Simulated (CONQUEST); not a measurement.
**Cu: geometry relaxation (part 1 of 2)**

The run: geometry relaxation of Cu (P-1, 2 atoms in the cell). Method and program: Kohn-Sham DFT of a periodic cell, BLYP, PseudoDojo NC PBE, no spin polarisation (CONQUEST 1.3).

The structure derives from an entry of the Crystallography Open Database. It belongs to a series of runs on one base structure; here: atoms of the box moved at random by about 0.05 A.

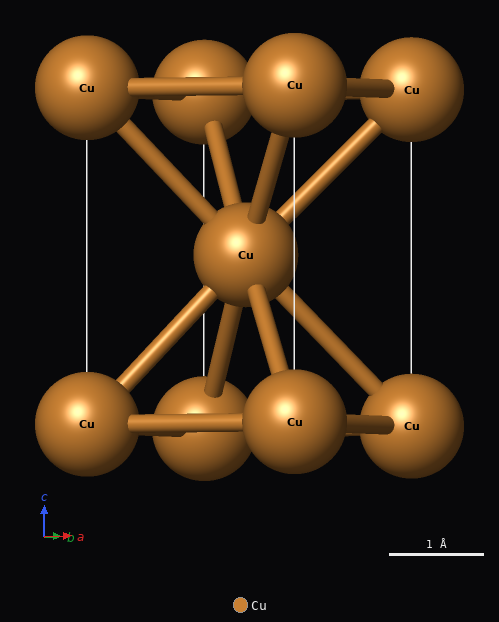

*The structure as given in the input (ball-and-stick view of the cell of the calculation, seen at an oblique angle).*

Near neighbours in the crystal (not all of them lie inside the picture): Cu has 12 Cu at 2.51 to 2.60 Å.

Key numbers

```json
{"quantity": "outcome", "value": "converged"}
{"quantity": "space group (tolerance 0.01 Å)", "value": "P-1 (2) → Fm-3m (225)"}
{"quantity": "electrons treated", "value": "38"}
{"quantity": "free energy", "value": "−10311.9405 eV"}
{"quantity": "Fermi energy", "value": "−4.359 eV"}
{"quantity": "gap on the k-point mesh", "value": "none (metallic)"}
{"quantity": "pressure", "value": "9.90 GPa"}
{"quantity": "final volume", "value": "23.62 Å³"}
{"quantity": "largest force (length of the vector) at the end", "value": "0.019 eV/Å"}
{"quantity": "final cell", "value": "a = 2.556 Å, b = 2.556 Å, c = 3.615 Å, α = 90.00°, β = 90.00°, γ = 90.00°"}
{"quantity": "hardware", "value": "1 thread of Intel Xeon @ 2.50GHz (Skylake/Cascade Lake), 12 GiB of memory available, shared host"}
```

Notes

Further notes kept with the run: read_and_write: Functional in input file differs to pseudopotential but proceeding: -106131 101. Points of doubt noted for this run: output prints bohr positions as angstrom; potential of other functional; small atomic basis. The cell is under a pressure of 9.9 GPa at this level, so it is not at its equilibrium volume.

Input file
```
IO.Title Cu
IO.Coordinates coords.dat
IO.FractionalAtomicCoords F
IO.Iprint 2
IO.Iprint_init 1
General.NumberOfSpecies 1
General.PseudopotentialType hamann
General.DistanceUnits A
General.FunctionalType -106131
General.DifferentFunctional T
AtomMove.TypeOfRun cg
AtomMove.FullStress T
Grid.GridCutoff 150
DM.SolutionMethod diagon
Diag.MPMesh T
Diag.GammaCentred T
Diag.MPMeshX 7
Diag.MPMeshY 7
Diag.MPMeshZ 5
Diag.kT 0.00183747
minE.SCTolerance 1e-6
SC.MaxIters 100
IO.AtomChargeOutput T
AtomMove.NumSteps 30
AtomMove.WriteExtXYZ T
AtomMove.OutputFreq 1
AtomMove.WriteXSF F
AtomMove.MaxForceTol 1e-3
AtomMove.CGLineMin safe
IO.DumpChargeDensity T
IO.DumpTotPot T
%block ChemicalSpeciesLabel
1 63.550 Cu
%endblock
```

Launched with:
```bash
Conquest
```

The program's output
```
Simulation cell dimensions:     2.5562 A  x     2.5562 A  x     3.6150 A

      Atomic coordinates (A )
         Atom         X         Y         Z  Species
            1    0.0216    4.8106    6.7768        1
            2    2.3951    2.3186    3.4036        1

         Monkhorst-Pack mesh:   7 x   7 x   5 gamma-centred
        This calculation includes non-local pseudopotentials,
         with a maximum core radius of      7.11619042

    Job title: Cu
    Job to be run: CG atomic relaxation

    Ground state search:
      Support functions represented with PAO basis
      1:1 PAO to SF mapping
      Non-spin-polarised electrons
      Solving for the K matrix using diagonalisation
      Using Fermi-Dirac smearing

    Integration grid size:     32 x   32 x   40

    Integration grid spacing:  0.080 A  x 0.080 A  x 0.090 A

    Number of species:  1
    --------------------------------------------------------
    |   #  mass (au)  Charge (e)  SF Rad (A )  NSF  Label  |
    --------------------------------------------------------
    |   1     63.550      19.000        3.886   13  Cu     |
    --------------------------------------------------------
          SCF tolerance:                 0.00000100
          SCF iterations:               100

    LibXC version:  6. 2. 2
    Using the GGA functional Becke 88
    Using the GGA functional Lee, Yang & Parr

           radial cut-off to be used is taken to be max PAO cut-off radius for this species:    7.116190

           greatest ang. mom. for making density from PAOs:  2
    Minimum blocs/proc is      640. Maximum blocs/proc is      640
    set_atom_dens: In set_atomic_density, electrons :      38.000000000000
 matrix_size & matrix_size_padH =           26          26

    Screened ion int: energy:    -327.649430487378 Ha

    cg_run: starting relaxation with safemin line minimisation
    cg_run: Tolerance:   0.0019 Ha/A  Maximum steps:   30
      PulayMixSC: Starting Pulay mixing, A_up =  0.500 A_dn =  0.500
      PulayMixSC: Spin non-polarised calculation.
          Harris-Foulkes Energy            :      -379.014798436623096 Ha
          Free Energy (E-TS)               :      -379.014980954727605 Ha
      PulayMixSC: Pulay iteration     1 residual:              0.57314E-02
          Harris-Foulkes Energy            :      -378.957841605252554 Ha
          Free Energy (E-TS)               :      -378.958048448237207 Ha
      PulayMixSC: Pulay iteration     2 residual:              0.95363E-03
          Harris-Foulkes Energy            :      -378.956396017078987 Ha
          Free Energy (E-TS)               :      -378.956643608530271 Ha
      PulayMixSC: Pulay iteration     3 residual:              0.18060E-03
          Harris-Foulkes Energy            :      -378.956382716924907 Ha
          Free Energy (E-TS)               :      -378.956632187382979 Ha
      PulayMixSC: Pulay iteration     4 residual:              0.34479E-04
          Harris-Foulkes Energy            :      -378.956380810172220 Ha
          Free Energy (E-TS)               :      -378.956629609442132 Ha
      PulayMixSC: Pulay iteration     5 residual:              0.42327E-05
          Harris-Foulkes Energy            :      -378.956380697370378 Ha
          Free Energy (E-TS)               :      -378.956629556348332 Ha
      PulayMixSC: Pulay iteration     6 residual:              0.11929E-05
          Harris-Foulkes Energy            :      -378.956380899288547 Ha
          Free Energy (E-TS)               :      -378.956629775508020 Ha
      PulayMixSC: Pulay iteration     7 residual:              0.57713E-06
      PulayMixSC: Reached SCF tolerance of  0.57713E-06 after      7 iterations
      | Number of electrons      =        38.000018
      | GS Energy as E-(1/2)TS   =      -378.956505337398255 Ha
      | Free Energy as E-TS      =      -378.956629775508020 Ha
      |* Harris-Foulkes energy   =      -378.956380899288547 Ha
      |* DFT total energy        =      -378.956380897660893 Ha

      force: Forces on atoms (Ha/A )
      force:  Atom   X              Y              Z
      force:     1  -0.0031221283  -0.0046473565   0.0061760409
      force:     2   0.0027835475   0.0047280451  -0.0064215529

      force: Maximum force :        0.00642155(Ha/A ) on atom         2 in z direction
      force: Force Residual:        0.00839130 Ha/A
      force: Total stress:        -10.10188267     0.13492294     0.06629078 GPa
                             0.13492294   -10.05405283     0.12125772
                             0.06629078     0.12125772    -9.37124704
      force: Average pressure:      9.84239418 GPa

      get_E_and_F: Change in energy during last step of electronic optimisation: -0.20192E-06

    GeomOpt - Iter:    0 MaxF:   0.00642155 Ha/A  E:    -378.95638090 Ha dE:     0.00000000 Ha

    cg_run: gamma =   0.00000000

      safemin: seeking bracketing triplet of points

      PulayMixSC: Starting Pulay mixing, A_up =  0.500 A_dn =  0.500
      PulayMixSC: Spin non-polarised calculation.
          Harris-Foulkes Energy            :      -378.956407572081105 Ha
          Free Energy (E-TS)               :      -378.956656483738868 Ha
      PulayMixSC: Pulay iteration     1 residual:              0.41273E-05
          Harris-Foulkes Energy            :      -378.956406924384225 Ha
          Free Energy (E-TS)               :      -378.956655841181828 Ha
      PulayMixSC: Pulay iteration     2 residual:              0.14386E-05
          Harris-Foulkes Energy            :      -378.956407405109189 Ha
          Free Energy (E-TS)               :      -378.956656323330321 Ha
      PulayMixSC: Pulay iteration     3 residual:              0.11708E-05
          Harris-Foulkes Energy            :      -378.956407266180634 Ha
          Free Energy (E-TS)               :      -378.956656183814516 Ha
      PulayMixSC: Pulay iteration     4 residual:              0.39218E-06
      PulayMixSC: Reached SCF tolerance of  0.39218E-06 after      4 iterations
      | Number of electrons      =        38.000015
      | GS Energy as E-(1/2)TS   =      -378.956531724997546 Ha
      | Free Energy as E-TS      =      -378.956656183814516 Ha
      |* Harris-Foulkes energy   =      -378.956407266180634 Ha
      |* DFT total energy        =      -378.956407265726057 Ha
      get_E_and_F: Change in energy during last step of electronic optimisation:  0.13893E-06
      PulayMixSC: Starting Pulay mixing, A_up =  0.500 A_dn =  0.500
      PulayMixSC: Spin non-polarised calculation.
          Harris-Foulkes Energy            :      -378.956431283665097 Ha
          Free Energy (E-TS)               :      -378.956680253872150 Ha
      PulayMixSC: Pulay iteration     1 residual:              0.40785E-05
          Harris-Foulkes Energy            :      -378.956431188640522 Ha
          Free Energy (E-TS)               :      -378.956680152775220 Ha
      PulayMixSC: Pulay iteration     2 residual:              0.14778E-05
          Harris-Foulkes Energy            :      -378.956431411997528 Ha
          Free Energy (E-TS)               :      -378.956680377995724 Ha
      PulayMixSC: Pulay iteration     3 residual:              0.12268E-05
          Harris-Foulkes Energy            :      -378.956431206769025 Ha
          Free Energy (E-TS)               :      -378.956680171784456 Ha
      PulayMixSC: Pulay iteration     4 residual:              0.38019E-06
      PulayMixSC: Reached SCF tolerance of  0.38019E-06 after      4 iterations
      | Number of electrons      =        38.000016
      | GS Energy as E-(1/2)TS   =      -378.956555689276740 Ha
      | Free Energy as E-TS      =      -378.956680171784456 Ha
      |* Harris-Foulkes energy   =      -378.956431206769025 Ha
      |* DFT total energy        =      -378.956431206393518 Ha
      get_E_and_F: Change in energy during last step of electronic optimisation:  0.20523E-06
      PulayMixSC: Starting Pulay mixing, A_up =  0.500 A_dn =  0.500
      PulayMixSC: Spin non-polarised calculation.
          Harris-Foulkes Energy            :      -378.956472679708156 Ha
          Free Energy (E-TS)               :      -378.956721738976171 Ha
      PulayMixSC: Pulay iteration     1 residual:              0.80342E-05
          Harris-Foulkes Energy            :      -378.956472128458927 Ha
          Free Energy (E-TS)               :      -378.956721173753408 Ha
      PulayMixSC: Pulay iteration     2 residual:              0.24598E-05
          Harris-Foulkes Energy            :      -378.956472084323025 Ha
          Free Energy (E-TS)               :      -378.956721130973733 Ha
      PulayMixSC: Pulay iteration     3 residual:              0.15225E-05
          Harris-Foulkes Energy            :      -378.956472510116043 Ha
          Free Energy (E-TS)               :      -378.956721558889740 Ha
      PulayMixSC: Pulay iteration     4 residual:              0.92684E-06
      PulayMixSC: Reached SCF tolerance of  0.92684E-06 after      4 iterations
      | Number of electrons      =        38.000015
      | GS Energy as E-(1/2)TS   =      -378.956597034502863 Ha
      | Free Energy as E-TS      =      -378.956721558889740 Ha
      |* Harris-Foulkes energy   =      -378.956472510116043 Ha
      |* DFT total energy        =      -378.956472505506611 Ha
      get_E_and_F: Change in energy during last step of electronic optimisation: -0.42579E-06
      PulayMixSC: Starting Pulay mixing, A_up =  0.500 A_dn =  0.500
      PulayMixSC: Spin non-polarised calculation.
          Harris-Foulkes Energy            :      -378.956528427246781 Ha
          Free Energy (E-TS)               :      -378.956777610926679 Ha
      PulayMixSC: Pulay iteration     1 residual:              0.16188E-04
          Harris-Foulkes Energy            :      -378.956526722806075 Ha
          Free Energy (E-TS)               :      -378.956775885755803 Ha
      PulayMixSC: Pulay iteration     2 residual:              0.55187E-05
          Harris-Foulkes Energy            :      -378.956526978533986 Ha
          Free Energy (E-TS)               :      -378.956776145238962 Ha
      PulayMixSC: Pulay iteration     3 residual:              0.43958E-05
          Harris-Foulkes Energy            :      -378.956526853544858 Ha
          Free Energy (E-TS)               :      -378.956776019638824 Ha
      PulayMixSC: Pulay iteration     4 residual:              0.15768E-05
          Harris-Foulkes Energy            :      -378.956526641293635 Ha
          Free Energy (E-TS)               :      -378.956775805732605 Ha
      PulayMixSC: Pulay iteration     5 residual:              0.14103E-06
      PulayMixSC: Reached SCF tolerance of  0.14103E-06 after      5 iterations
      | Number of electrons      =        38.000019
      | GS Energy as E-(1/2)TS   =      -378.956651223513120 Ha
      | Free Energy as E-TS      =      -378.956775805732605 Ha
      |* Harris-Foulkes energy   =      -378.956526641293635 Ha
      |* DFT total energy        =      -378.956526641251969 Ha
      get_E_and_F: Change in energy during last step of electronic optimisation:  0.21225E-06
      PulayMixSC: Starting Pulay mixing, A_up =  0.500 A_dn =  0.500
      PulayMixSC: Spin non-polarised calculation.
          Harris-Foulkes Energy            :      -378.956532344688867 Ha
          Free Energy (E-TS)               :      -378.956781570369344 Ha
      PulayMixSC: Pulay iteration     1 residual:              0.31931E-04
          Harris-Foulkes Energy            :      -378.956526453625031 Ha
          Free Energy (E-TS)               :      -378.956775675758649 Ha
      PulayMixSC: Pulay iteration     2 residual:              0.91984E-05
          Harris-Foulkes Energy            :      -378.956526466260300 Ha
          Free Energy (E-TS)               :      -378.956775690299480 Ha
      PulayMixSC: Pulay iteration     3 residual:              0.37615E-05
          Harris-Foulkes Energy            :      -378.956526256286793 Ha
          Free Energy (E-TS)               :      -378.956775476889163 Ha
      PulayMixSC: Pulay iteration     4 residual:              0.53970E-06
      PulayMixSC: Reached SCF tolerance of  0.53970E-06 after      4 iterations
      | Number of electrons      =        38.000018
      | GS Energy as E-(1/2)TS   =      -378.956650866587950 Ha
      | Free Energy as E-TS      =      -378.956775476889163 Ha
      |* Harris-Foulkes energy   =      -378.956526256286793 Ha
      |* DFT total energy        =      -378.956526254967059 Ha
      get_E_and_F: Change in energy during last step of electronic optimisation:  0.20997E-06

      safemin: Interpolating minimum
```
